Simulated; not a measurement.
**Geometry relaxation, with input and output: Sr7Ti6SnO21 (part 3 of 3)**

Continued. System: Sr7Ti6SnO21 (defect cell, 35 atoms in the cell). Method: DFT PBEsol, scalar-relativistic, plane waves, PAW, no spin polarisation; cutoff 420 eV, 3×3×3 k-mesh, Gaussian smearing of 0.02 eV. The structure derives from a Materials Project entry. It belongs to a series of runs on one base structure; here: Sn_Ti, charge +0, atoms relaxed at the host's cell.

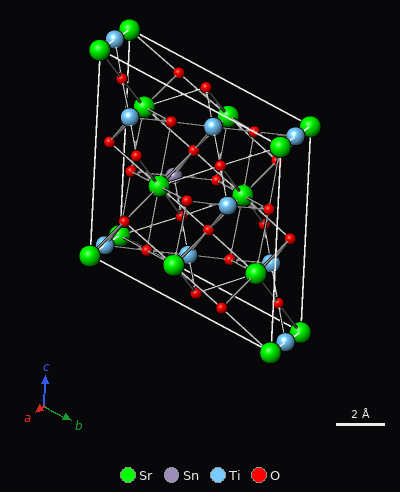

The geometry at step 5 of the log (ball-and-stick view of the cell of the calculation, seen slightly off an axis).

Trajectory as extended XYZ (Å, eV, eV/Å), 6 of the 7 frames kept, from step=1 to step=7
```
35
Lattice="-3.8911 3.8911 -3.8911 7.7823 3.8911 0.0000 0.0000 -7.7823 -3.8911" Properties=species:S:1:pos:R:3:forces:R:3 step=1 energy=-57071.07184
Sr    0.0000    3.8911   -3.8911    0.0925   0.0912   0.0920
Sr    3.8911   -3.8911   -3.8911    0.0920  -0.0925  -0.0912
Sr    0.0000    0.0000   -3.8911    0.0000   0.0000   0.0000
Sr    3.8911    0.0000   -3.8911    0.0912   0.0920  -0.0925
Sr    3.8911    3.8911   -3.8911   -0.0912  -0.0920   0.0925
Sr    0.0000    0.0000    0.0000   -0.0920   0.0925   0.0912
Sr    0.0000   -3.8911   -3.8911   -0.0925  -0.0912  -0.0920
Sn    1.9456   -1.9456   -1.9456    0.0000   0.0000   0.0000
Ti    1.9456    1.9456   -1.9456   -0.0317  -0.0393   0.0035
Ti   -1.9456   -1.9456   -5.8367    0.0317   0.0393  -0.0035
Ti    1.9456   -1.9456   -5.8367    0.0035   0.0317   0.0393
Ti    1.9456    1.9456   -5.8367   -0.0393   0.0035   0.0317
Ti    5.8367    1.9456   -1.9456    0.0393  -0.0035  -0.0317
Ti   -1.9456    1.9456   -1.9456   -0.0035  -0.0317  -0.0393
O     1.9456    0.0000   -1.9456   -0.0005   2.2752  -0.0066
O     1.9456    3.8911   -1.9456    0.0052  -0.0546  -0.0280
O    -1.9456    0.0000   -5.8367    0.0005  -2.2752   0.0066
O     1.9456    0.0000   -5.8367    0.0210  -0.0071  -0.0279
O     5.8367    0.0000   -1.9456    0.0000   0.0000   0.0000
O     5.8367    3.8911   -1.9456   -0.0210   0.0071   0.0279
O    -1.9456   -3.8911   -5.8367   -0.0052   0.0546   0.0280
O     1.9456   -1.9456   -3.8911   -0.0066   0.0005  -2.2752
O     1.9456    1.9456   -3.8911    0.0279   0.0210  -0.0071
O     1.9456   -5.8367   -3.8911    0.0000   0.0000   0.0000
O     1.9456    5.8367   -3.8911   -0.0280  -0.0052   0.0546
O     5.8367   -1.9456   -3.8911    0.0280   0.0052  -0.0546
O    -1.9456   -1.9456   -3.8911   -0.0279  -0.0210   0.0071
O    -1.9456    1.9456   -3.8911    0.0066  -0.0005   2.2752
O     0.0000   -1.9456   -1.9456   -2.2752   0.0066  -0.0005
O     0.0000    1.9456   -1.9456    0.0071   0.0279   0.0210
O     3.8911    1.9456   -5.8367   -0.0546  -0.0280  -0.0052
O     0.0000   -1.9456   -5.8367   -0.0071  -0.0279  -0.0210
O     3.8911   -1.9456   -1.9456    2.2752  -0.0066   0.0005
O     3.8911    1.9456   -1.9456    0.0546   0.0280   0.0052
O     3.8911   -1.9456   -5.8367    0.0000   0.0000   0.0000
35
Lattice="-3.8911 3.8911 -3.8911 7.7823 3.8911 0.0000 0.0000 -7.7823 -3.8911" Properties=species:S:1:pos:R:3:forces:R:3 step=2 energy=-57071.45088
Sr    0.0278    3.9228   -3.8619   -0.1495  -0.1413  -0.1637
Sr    3.9204   -3.9190   -3.9228   -0.1637   0.1495   0.1413
Sr    0.0000    0.0000   -3.8911    0.0000   0.0000   0.0000
Sr    3.9228    0.0293   -3.9190   -0.1413  -0.1637   0.1495
Sr    3.8594    3.8619   -3.8633    0.1413   0.1637  -0.1495
Sr   -0.0293    0.0278    0.0317    0.1637  -0.1495  -0.1413
Sr   -0.0278   -3.9228   -3.9204    0.1495   0.1413   0.1637
Sn    1.9456   -1.9456   -1.9456    0.0000   0.0000   0.0000
Ti    1.9322    1.9815   -1.9419   -0.1562  -0.4474   0.0997
Ti   -1.9322   -1.9815   -5.8404    0.1562   0.4474  -0.0997
Ti    1.9492   -1.9322   -5.8726    0.0997   0.1562   0.4474
Ti    1.9815    1.9492   -5.8233   -0.4474   0.0997   0.1562
Ti    5.8008    1.9419   -1.9589    0.4474  -0.0997  -0.1562
Ti   -1.9492    1.9322   -1.9097   -0.0997  -0.1562  -0.4474
O     1.9413    0.0611   -1.9423   -0.0281   0.2878  -0.0619
O     1.9414    3.9141   -1.9589    0.0242  -0.3294  -0.0951
O    -1.9413   -0.0611   -5.8400    0.0281  -0.2878   0.0619
O     1.9634    0.0082   -5.8469    0.0389  -0.0876  -0.0761
O     5.8367    0.0000   -1.9456    0.0000   0.0000   0.0000
O     5.8189    3.8830   -1.9353   -0.0389   0.0876   0.0761
O    -1.9414   -3.9141   -5.8233   -0.0242   0.3294   0.0951
O     1.9488   -1.9413   -3.9522   -0.0619   0.0281  -0.2878
O     1.9558    1.9634   -3.8830    0.0761   0.0389  -0.0876
O     1.9456   -5.8367   -3.8911    0.0000   0.0000   0.0000
O     1.9322    5.8408   -3.9141   -0.0951  -0.0242   0.3294
O     5.8501   -1.9497   -3.8682    0.0951   0.0242  -0.3294
O    -1.9558   -1.9634   -3.8993   -0.0761  -0.0389   0.0876
O    -1.9488    1.9413   -3.8301    0.0619  -0.0281   0.2878
O    -0.0611   -1.9488   -1.9499   -0.2878   0.0619  -0.0281
O    -0.0082    1.9558   -1.9278    0.0876   0.0761   0.0389
O     3.9141    1.9322   -5.8326   -0.3294  -0.0951  -0.0242
O     0.0082   -1.9558   -5.8545   -0.0876  -0.0761  -0.0389
O     3.9522   -1.9423   -1.9413    0.2878  -0.0619   0.0281
O     3.8682    1.9589   -1.9497    0.3294   0.0951   0.0242
O     3.8911   -1.9456   -5.8367    0.0000   0.0000   0.0000
35
Lattice="-3.8911 3.8911 -3.8911 7.7823 3.8911 0.0000 0.0000 -7.7823 -3.8911" Properties=species:S:1:pos:R:3:forces:R:3 step=3 energy=-57071.49088
Sr    0.0035    3.9008   -3.8881    0.1176   0.0884   0.1217
Sr    3.8942   -3.8946   -3.9008    0.1217  -0.1176  -0.0884
Sr    0.0000    0.0000   -3.8911    0.0000   0.0000   0.0000
Sr    3.9008    0.0031   -3.8946    0.0884   0.1217  -0.1176
Sr    3.8815    3.8881   -3.8876   -0.0884  -0.1217   0.1176
Sr   -0.0031    0.0035    0.0096   -0.1217   0.1176   0.0884
Sr   -0.0035   -3.9008   -3.8942   -0.1176  -0.0884  -0.1217
Sn    1.9456   -1.9456   -1.9456    0.0000   0.0000   0.0000
Ti    1.9376    1.9723   -1.9435   -0.0928   0.2086  -0.0053
Ti   -1.9376   -1.9723   -5.8388    0.0928  -0.2086   0.0053
Ti    1.9477   -1.9376   -5.8634   -0.0053   0.0928  -0.2086
Ti    1.9723    1.9477   -5.8287    0.2086  -0.0053   0.0928
Ti    5.8100    1.9435   -1.9535   -0.2086   0.0053  -0.0928
Ti   -1.9477    1.9376   -1.9188    0.0053  -0.0928   0.2086
O     1.9400    0.0679   -1.9517    0.0291  -0.2367  -0.0221
O     1.9446    3.8987   -1.9697    0.0395  -0.0687   0.0398
O    -1.9400   -0.0679   -5.8306   -0.0291   0.2367   0.0221
O     1.9652    0.0025   -5.8556   -0.0597  -0.0662   0.0102
O     5.8367    0.0000   -1.9456    0.0000   0.0000   0.0000
O     5.8170    3.8886   -1.9267    0.0597   0.0662  -0.0102
O    -1.9446   -3.8987   -5.8126   -0.0395   0.0687  -0.0398
O     1.9395   -1.9400   -3.9590   -0.0221  -0.0291   0.2367
O     1.9644    1.9652   -3.8886   -0.0102  -0.0597  -0.0662
O     1.9456   -5.8367   -3.8911    0.0000   0.0000   0.0000
O     1.9215    5.8377   -3.8987    0.0398  -0.0395   0.0687
O     5.8608   -1.9465   -3.8836   -0.0398   0.0395  -0.0687
O    -1.9644   -1.9652   -3.8936    0.0102   0.0597   0.0662
O    -1.9395    1.9400   -3.8233    0.0221   0.0291  -0.2367
O    -0.0679   -1.9395   -1.9512    0.2367   0.0221   0.0291
O    -0.0025    1.9644   -1.9259    0.0662  -0.0102  -0.0597
O     3.8987    1.9215   -5.8358   -0.0687   0.0398  -0.0395
O     0.0025   -1.9644   -5.8564   -0.0662   0.0102   0.0597
O     3.9590   -1.9517   -1.9400   -0.2367  -0.0221  -0.0291
O     3.8836    1.9697   -1.9465    0.0687  -0.0398   0.0395
O     3.8911   -1.9456   -5.8367    0.0000   0.0000   0.0000
35
Lattice="-3.8911 3.8911 -3.8911 7.7823 3.8911 0.0000 0.0000 -7.7823 -3.8911" Properties=species:S:1:pos:R:3:forces:R:3 step=5 energy=-57071.51592
Sr    0.0212    3.9110   -3.8712   -0.0054   0.0112  -0.0041
Sr    3.9111   -3.9124   -3.9110   -0.0041   0.0054  -0.0112
Sr    0.0000    0.0000   -3.8911    0.0000   0.0000   0.0000
Sr    3.9110    0.0199   -3.9124    0.0112  -0.0041   0.0054
Sr    3.8712    3.8712   -3.8699   -0.0112   0.0041  -0.0054
Sr   -0.0199    0.0212    0.0199    0.0041  -0.0054   0.0112
Sr   -0.0212   -3.9110   -3.9111    0.0054  -0.0112   0.0041
Sn    1.9456   -1.9456   -1.9456    0.0000   0.0000   0.0000
Ti    1.9364    1.9699   -1.9414   -0.0534   0.0427   0.0548
Ti   -1.9364   -1.9699   -5.8409    0.0534  -0.0427  -0.0548
Ti    1.9498   -1.9364   -5.8610    0.0548   0.0534  -0.0427
Ti    1.9699    1.9498   -5.8276    0.0427   0.0548   0.0534
Ti    5.8124    1.9414   -1.9547   -0.0427  -0.0548  -0.0534
Ti   -1.9498    1.9364   -1.9213   -0.0548  -0.0534   0.0427
O     1.9471    0.0641   -1.9575    0.0040  -0.0274  -0.0208
O     1.9578    3.8927   -1.9692   -0.0007  -0.0378   0.0043
O    -1.9471   -0.0641   -5.8248   -0.0040   0.0274   0.0208
O     1.9568   -0.0019   -5.8650   -0.0209  -0.0468   0.0036
O     5.8367    0.0000   -1.9456    0.0000   0.0000   0.0000
O     5.8255    3.8931   -1.9173    0.0209   0.0468  -0.0036
O    -1.9578   -3.8927   -5.8130    0.0007   0.0378  -0.0043
O     1.9337   -1.9471   -3.9553   -0.0208  -0.0040   0.0274
O     1.9738    1.9568   -3.8931   -0.0036  -0.0209  -0.0468
O     1.9456   -5.8367   -3.8911    0.0000   0.0000   0.0000
O     1.9219    5.8245   -3.8927    0.0043   0.0007   0.0378
O     5.8604   -1.9333   -3.8896   -0.0043  -0.0007  -0.0378
O    -1.9738   -1.9568   -3.8892    0.0036   0.0209   0.0468
O    -1.9337    1.9471   -3.8270    0.0208   0.0040  -0.0274
O    -0.0641   -1.9337   -1.9440    0.0274   0.0208   0.0040
O     0.0019    1.9738   -1.9344    0.0468  -0.0036  -0.0209
O     3.8927    1.9219   -5.8489   -0.0378   0.0043   0.0007
O    -0.0019   -1.9738   -5.8479   -0.0468   0.0036   0.0209
O     3.9553   -1.9575   -1.9471   -0.0274  -0.0208  -0.0040
O     3.8896    1.9692   -1.9333    0.0378  -0.0043  -0.0007
O     3.8911   -1.9456   -5.8367    0.0000   0.0000   0.0000
35
Lattice="-3.8911 3.8911 -3.8911 7.7823 3.8911 0.0000 0.0000 -7.7823 -3.8911" Properties=species:S:1:pos:R:3:forces:R:3 step=6 energy=-57071.51833
Sr    0.0228    3.9143   -3.8706   -0.0142  -0.0096   0.0003
Sr    3.9116   -3.9139   -3.9143    0.0003   0.0142   0.0096
Sr    0.0000    0.0000   -3.8911    0.0000   0.0000   0.0000
Sr    3.9143    0.0205   -3.9139   -0.0096   0.0003   0.0142
Sr    3.8679    3.8706   -3.8684    0.0096  -0.0003  -0.0142
Sr   -0.0205    0.0228    0.0232   -0.0003  -0.0142  -0.0096
Sr   -0.0228   -3.9143   -3.9116    0.0142   0.0096  -0.0003
Sn    1.9456   -1.9456   -1.9456    0.0000   0.0000   0.0000
Ti    1.9347    1.9700   -1.9393   -0.0467   0.0324   0.0084
Ti   -1.9347   -1.9700   -5.8430    0.0467  -0.0324  -0.0084
Ti    1.9519   -1.9347   -5.8612    0.0084   0.0467  -0.0324
Ti    1.9700    1.9519   -5.8258    0.0324   0.0084   0.0467
Ti    5.8123    1.9393   -1.9565   -0.0324  -0.0084  -0.0467
Ti   -1.9519    1.9347   -1.9211   -0.0084  -0.0467   0.0324
O     1.9493    0.0639   -1.9629    0.0136  -0.0028   0.0012
O     1.9616    3.8903   -1.9714   -0.0017  -0.0169   0.0099
O    -1.9493   -0.0639   -5.8194   -0.0136   0.0028  -0.0012
O     1.9530   -0.0047   -5.8695   -0.0021  -0.0346   0.0086
O     5.8367    0.0000   -1.9456    0.0000   0.0000   0.0000
O     5.8293    3.8959   -1.9128    0.0021   0.0346  -0.0086
O    -1.9616   -3.8903   -5.8109    0.0017   0.0169  -0.0099
O     1.9282   -1.9493   -3.9550    0.0012  -0.0136   0.0028
O     1.9783    1.9530   -3.8959   -0.0086  -0.0021  -0.0346
O     1.9456   -5.8367   -3.8911    0.0000   0.0000   0.0000
O     1.9197    5.8207   -3.8903    0.0099   0.0017   0.0169
O     5.8625   -1.9296   -3.8920   -0.0099  -0.0017  -0.0169
O    -1.9783   -1.9530   -3.8864    0.0086   0.0021   0.0346
O    -1.9282    1.9493   -3.8273   -0.0012   0.0136  -0.0028
O    -0.0639   -1.9282   -1.9419    0.0028  -0.0012   0.0136
O     0.0047    1.9783   -1.9382    0.0346  -0.0086  -0.0021
O     3.8903    1.9197   -5.8527   -0.0169   0.0099   0.0017
O    -0.0047   -1.9783   -5.8441   -0.0346   0.0086   0.0021
O     3.9550   -1.9629   -1.9493   -0.0028   0.0012  -0.0136
O     3.8920    1.9714   -1.9296    0.0169  -0.0099  -0.0017
O     3.8911   -1.9456   -5.8367    0.0000   0.0000   0.0000
35
Lattice="-3.8911 3.8911 -3.8911 7.7823 3.8911 0.0000 0.0000 -7.7823 -3.8911" Properties=species:S:1:pos:R:3:forces:R:3 step=7 energy=-57071.52052
Sr    0.0184    3.9141   -3.8714   -0.0033  -0.0074  -0.0026
Sr    3.9109   -3.9095   -3.9141   -0.0026   0.0033   0.0074
Sr    0.0000    0.0000   -3.8911    0.0000   0.0000   0.0000
Sr    3.9141    0.0198   -3.9095   -0.0074  -0.0026   0.0033
Sr    3.8682    3.8714   -3.8728    0.0074   0.0026  -0.0033
Sr   -0.0198    0.0184    0.0229    0.0026  -0.0033  -0.0074
Sr   -0.0184   -3.9141   -3.9109    0.0033   0.0074   0.0026
Sn    1.9456   -1.9456   -1.9456    0.0000   0.0000   0.0000
Ti    1.9300    1.9730   -1.9378   -0.0109   0.0105  -0.0002
Ti   -1.9300   -1.9730   -5.8444    0.0109  -0.0105   0.0002
Ti    1.9533   -1.9300   -5.8642   -0.0002   0.0109  -0.0105
Ti    1.9730    1.9533   -5.8211    0.0105  -0.0002   0.0109
Ti    5.8092    1.9378   -1.9612   -0.0105   0.0002  -0.0109
Ti   -1.9533    1.9300   -1.9181    0.0002  -0.0109   0.0105
O     1.9535    0.0644   -1.9637    0.0121   0.0010  -0.0095
O     1.9598    3.8888   -1.9716   -0.0004   0.0041   0.0024
O    -1.9535   -0.0644   -5.8186   -0.0121  -0.0010   0.0095
O     1.9529   -0.0075   -5.8661   -0.0019   0.0056  -0.0017
O     5.8367    0.0000   -1.9456    0.0000   0.0000   0.0000
O     5.8293    3.8986   -1.9162    0.0019  -0.0056   0.0017
O    -1.9598   -3.8888   -5.8107    0.0004  -0.0041  -0.0024
O     1.9275   -1.9535   -3.9555   -0.0095  -0.0121  -0.0010
O     1.9749    1.9529   -3.8986    0.0017  -0.0019   0.0056
O     1.9456   -5.8367   -3.8911    0.0000   0.0000   0.0000
O     1.9195    5.8225   -3.8888    0.0024   0.0004  -0.0041
O     5.8627   -1.9314   -3.8935   -0.0024  -0.0004   0.0041
O    -1.9749   -1.9529   -3.8837   -0.0017   0.0019  -0.0056
O    -1.9275    1.9535   -3.8268    0.0095   0.0121   0.0010
O    -0.0644   -1.9275   -1.9377   -0.0010   0.0095   0.0121
O     0.0075    1.9749   -1.9382   -0.0056   0.0017  -0.0019
O     3.8888    1.9195   -5.8509    0.0041   0.0024   0.0004
O    -0.0075   -1.9749   -5.8441    0.0056  -0.0017   0.0019
O     3.9555   -1.9637   -1.9535    0.0010  -0.0095  -0.0121
O     3.8935    1.9716   -1.9314   -0.0041  -0.0024  -0.0004
O     3.8911   -1.9456   -5.8367    0.0000   0.0000   0.0000
```

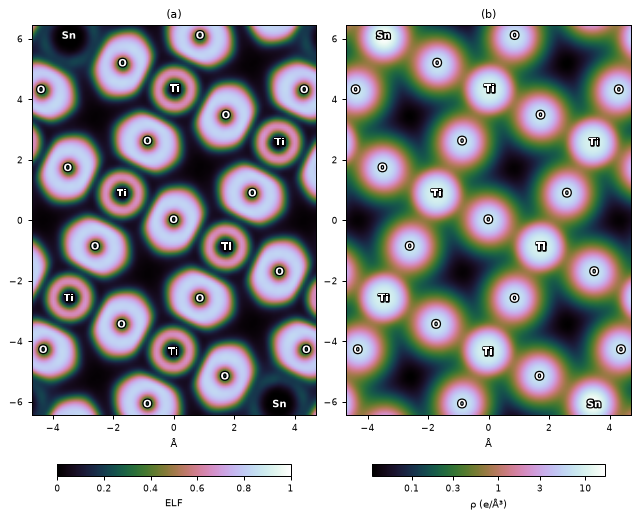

(a) ELF; (b) valence pseudo-density on the (101) plane of the calculation cell. Ti–O (1.91 Å): ρ is about 0.77 e/Å³ halfway; the ELF is about 0.20 at the midpoint. Sn–O (2.01 Å): ρ is about 0.74 e/Å³ halfway; the ELF is about 0.25 at the midpoint. Ti–O (1.96 Å): the density is about 0.7 e/Å³ at the midpoint; the ELF is about 0.20 at the midpoint. Away from the nuclei the density in this plane falls to 0.03 e/Å³ at its lowest. The strong features right at Ti lie inside the PAW spheres (semicore, d or f shells) and say nothing about bonding. In a PAW calculation such maps are meaningful between the atoms, not at the nuclei.

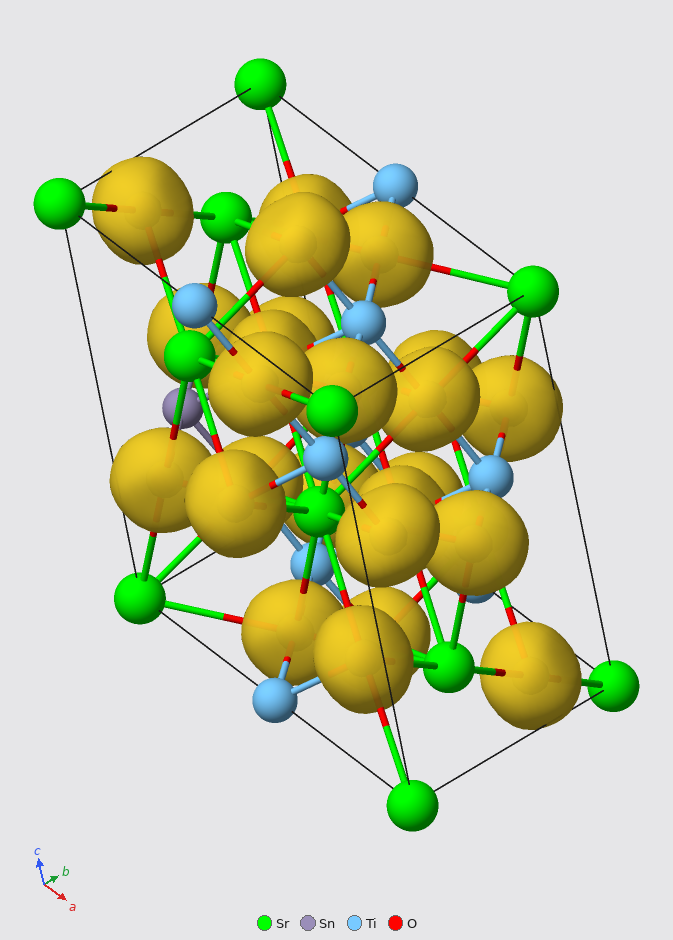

Isosurface of the ELF at 0.65 (yellow), seen slightly off an axis. Core shells and regions of very low density are left out. Sticks mark near contacts. The outline is the calculation cell. Along the contacts the grid gives the following. Ti–O (1.91 Å): the ELF is about 0.20 at the midpoint. Sn–O (2.01 Å): the ELF is about 0.25 at the midpoint.

Results in brief

| quantity | value |
| --- | --- |
| outcome | converged |
| electrons treated | 282 |
| free energy | −57071.5205 eV |
| Fermi energy | 11.276 eV |
| gap on the k-point mesh | 2.28 eV |
| final volume | 412.41 Å³ |
| largest force (length of the vector) at the end | 0.015 eV/Å |
| wall time | 37 s (CPU time 4.8 min) |
| peak memory | 2.2 GiB |
